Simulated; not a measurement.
Al16BN16: several calculations on one system

**1. Relaxation**

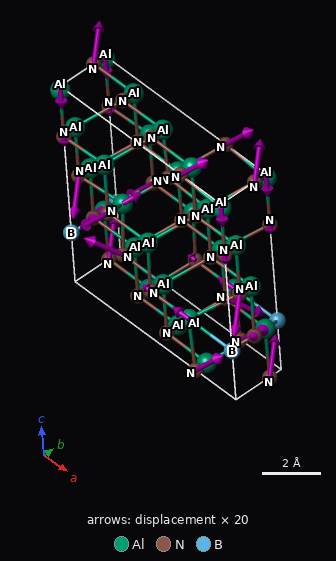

This is a relaxation of a defect cell of composition Al16BN16 (cell charge +2). The starting structure is drawn; purple arrows show the displacements, 20 times their true length.

The picture is a ball-and-stick view of the cell of the calculation, seen slightly off an axis.

Case: B interstitial, charge +2, atoms relaxed at the host's cell.

These are results of DFT PBE, scalar-relativistic, plane waves, PAW, not measurements. (plane-wave cutoff 420 eV; k-point mesh 2 × 2 × 2; occupations gaussian; smearing width 0.01 eV; mesh shifted by (0.5, 0.5, 0.5); collinear spin; atoms relaxed in a fixed cell; force threshold 0.025 eV/Å; at most 45 steps)

Describe the change and its energy.

Answer. The largest moves, 0.085 Å, are those of N atoms. By element the largest moves are N 0.085 Å, Al 0.039 Å. B stays in place. The lattice vectors keep their values. Near-neighbour distances that change, for instance: Al–B 2.055 → 2.094 Å, Al–N 1.896 → 1.933 Å, Al–N 1.971 → 1.945 Å, Al–N 1.830 → 1.810 Å. Bond angles that change, for instance: Al–N–Al 116.7° → 123.1°, N–Al–N 105.6° → 101.9°, Al–N–Al 109.4° → 105.8°. After 3 accepted moves (4 points after the start) the energy has fallen by 0.405 eV per cell of the calculation. The largest force component goes from 1.3 to 0.01 eV/Å. 1 step only repeated the SCF at the same geometry.

Limits of the set-up: the periodic images lie only 7.6 Å apart, so the values are limited by the cell's size; the cell is charged, on a uniform background, and energies carry no finite-size correction.

**2. Relaxation**

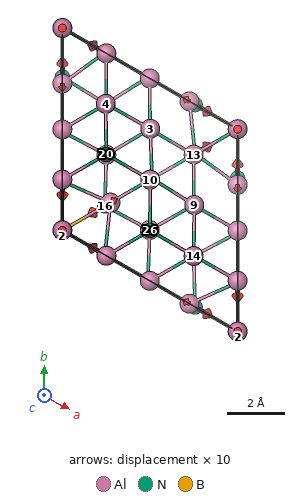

This is a relaxation of a defect cell of composition Al$_{16}$BN$_{16}$ (cell charge +3). The starting structure is drawn; red arrows show the displacements, magnified 10 times.

A ball-and-stick model of the cell of the calculation, seen along the c axis.

Case: B interstitial, charge +3, atoms relaxed at the host's cell.

Theory: DFT PBE, scalar-relativistic, plane waves, PAW.

The input:
```yaml
crystal:
  lattice:
    - [-4.4031742015, -4.4031742015, 4.4031742015]
    - [4.4031742015, -4.4031742015, -4.4031742015]
    - [4.4031742015, 4.4031742015, 4.4031742015]
  atoms:
    - { symbol: Al, position: [0.2510825639, 0.0, 0.7487537626] }
    - { symbol: Al, position: [0.0, 0.0, -0.0245629493] }
    - { symbol: Al, position: [0.5012462374, 0.7523288013, 0.7512462374] }
    - { symbol: Al, position: [0.2476711987, 0.7489174361, -0.0010825639] }
    - { symbol: Al, position: [0.0, 0.7254370507, 0.25] }
    - { symbol: Al, position: [0.7254370507, 0.0, 0.25] }
    - { symbol: Al, position: [0.4987537626, 0.0, 0.5010825639] }
    - { symbol: Al, position: [0.0, 0.2510825639, 0.7487537626] }
    - { symbol: Al, position: [0.7523288013, 0.5012462374, 0.7512462374] }
    - { symbol: Al, position: [0.5012462374, 0.5012462374, 0.0023288013] }
    - { symbol: Al, position: [0.2510825639, 0.4987537626, 0.25] }
    - { symbol: Al, position: [0.0, 0.4987537626, 0.5010825639] }
    - { symbol: Al, position: [0.7489174361, 0.7489174361, 0.4976711987] }
    - { symbol: Al, position: [0.7489174361, 0.2476711987, -0.0010825639] }
    - { symbol: Al, position: [0.4987537626, 0.2510825639, 0.25] }
    - { symbol: Al, position: [0.2745629493, 0.2745629493, 0.5245629493] }
    - { symbol: "N", position: [0.25, 0.75, 0.75] }
    - { symbol: "N", position: [0.0, 0.7574328846, 0.0074328846] }
    - { symbol: "N", position: [0.5119195724, 0.5119195724, 0.7619195724] }
    - { symbol: "N", position: [0.25, 0.5, 0.0] }
    - { symbol: "N", position: [0.0, 0.4880804276, 0.25] }
    - { symbol: "N", position: [0.7574328846, 0.7574328846, 0.25] }
    - { symbol: "N", position: [0.5, 0.75, 0.5] }
    - { symbol: "N", position: [0.0, 0.0, 0.7380804276] }
    - { symbol: "N", position: [0.75, 0.25, 0.75] }
    - { symbol: "N", position: [0.5, 0.25, 0.0] }
    - { symbol: "N", position: [0.2425671154, 0.2425671154, 0.25] }
    - { symbol: "N", position: [0.0, 0.2425671154, 0.4925671154] }
    - { symbol: "N", position: [0.75, 0.5, 0.5] }
    - { symbol: "N", position: [0.7574328846, 0.0, 0.0074328846] }
    - { symbol: "N", position: [0.4880804276, 0.0, 0.25] }
    - { symbol: "N", position: [0.2425671154, 0.0, 0.4925671154] }
    - { symbol: B, position: [0.0, 0.0, 0.25] }
  host:
    lattice:
      - [0.0, 2.2015871008, 2.2015871008]
      - [2.2015871008, 0.0, 2.2015871008]
      - [2.2015871008, 2.2015871008, 0.0]
    atoms:
      - { symbol: Al, position: [0.0, 0.0, 0.0] }
      - { symbol: "N", position: [0.75, 0.75, 0.75] }
total_charge: 3
basis:
  ecutwfc: 420
  xc_grid: 2
kpoints:
  mp_grid: { grid: [2, 2, 2], shift: [0.5, 0.5, 0.5] }
hamiltonian:
  xc: pbe
scf:
  occupations: { method: gaussian, width: 0.01 }
output:
  forces: true
  stress: false
  eigenvalues: true
  charged_corrections:
    defect_position: [0.0, 0.0, 0.25]
    epsilon: [[8.6591, 0.0, 0.0], [0.0, 8.6591, 0.0], [0.0, 0.0, 8.6591]]
relax:
  adjacent_minimum: "off"
  f_tol: 0.025
  max_steps: 45
```

Launched with:
```bash
dft run input.yaml --threads 4 --pin off --max-ram 6144MiB --backend cpu --events-out ev --progress --plain --runs-dir out
```

### Which element moves most?

Nitrogen: up to 0.094 Å, against 0.033 Å for aluminium.

### What did the optimiser do to the structure, and how much energy did it gain?

After 3 geometry steps the energy has fallen by 0.475 eV per cell of the calculation. The largest force component goes from 1.4 to 0.014 eV/Å. The largest moves, 0.094 Å, are those of N18, N22, N27, N28, N30 and N32. N30 goes along [1 0 1]. Largest moves by element: N 0.094 Å, Al 0.033 Å. B stays in place. The lattice vectors keep their values. Some distances before and after: Al10–N22 1.933 → 1.979 Å, Al16–B33 2.094 → 2.127 Å, Al16–N27 1.945 → 1.918 Å, Al16–N19 1.810 → 1.792 Å. Among the angles between lasting bonds that change: Al2–N27–Al16 123.1° → 129.8°, N18–Al2–N27 101.9° → 97.7°, Al11–N27–Al15 105.8° → 102.2°. The run took about 50 core-seconds on a shared host.

Limits of the set-up: the periodic images lie only 7.6 Å apart, so the values are limited by the cell's size; the cell is charged, on a uniform background, and energies carry no finite-size correction.

**3. Defect**

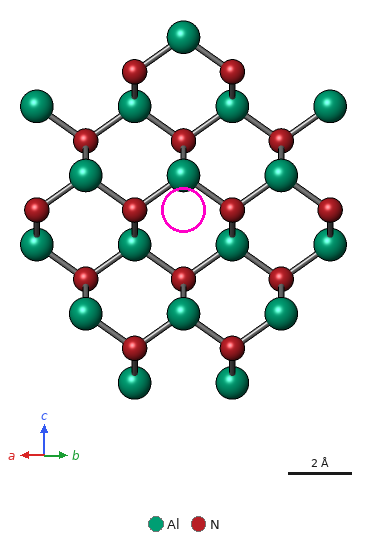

Perfect AlN. A ball-and-stick model of the atoms within 6.0 Å of one point, in a slice 3.4 Å thick across the line of sight, seen along [110].

The calculation used an electronic-structure code, DFT PBE, scalar-relativistic, plane waves, PAW. Set-up: plane-wave cutoff 420 eV; k-point mesh 2 × 2 × 2; occupations gaussian; smearing width 0.01 eV; mesh shifted by (0.5, 0.5, 0.5); no spin polarisation. The cell is small and the k-mesh coarse, so the numbers are rough. A uniform background neutralises the charged cell. The axes drawn are those of the host's conventional cell.

An extra boron atom is put between the host's atoms (an interstitial) at the ringed place, in charge state +3. The supercell has 32 sites, and the atoms are relaxed at the host's cell.

Question: How do the neighbours respond?

Answer: The B atom starts with 4 Al at 1.91 Å, 6 N at 2.20 Å around its place and ends with 6 N at 2.04 Å, 4 Al at 2.13 Å. Of the host's atoms, an aluminium atom moves furthest from its site, by 0.22 Å.

The relaxed defect, seen from the same direction:

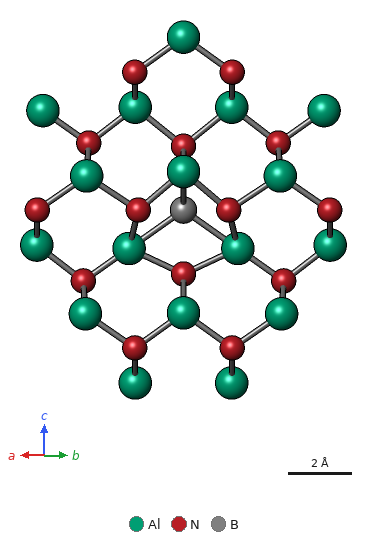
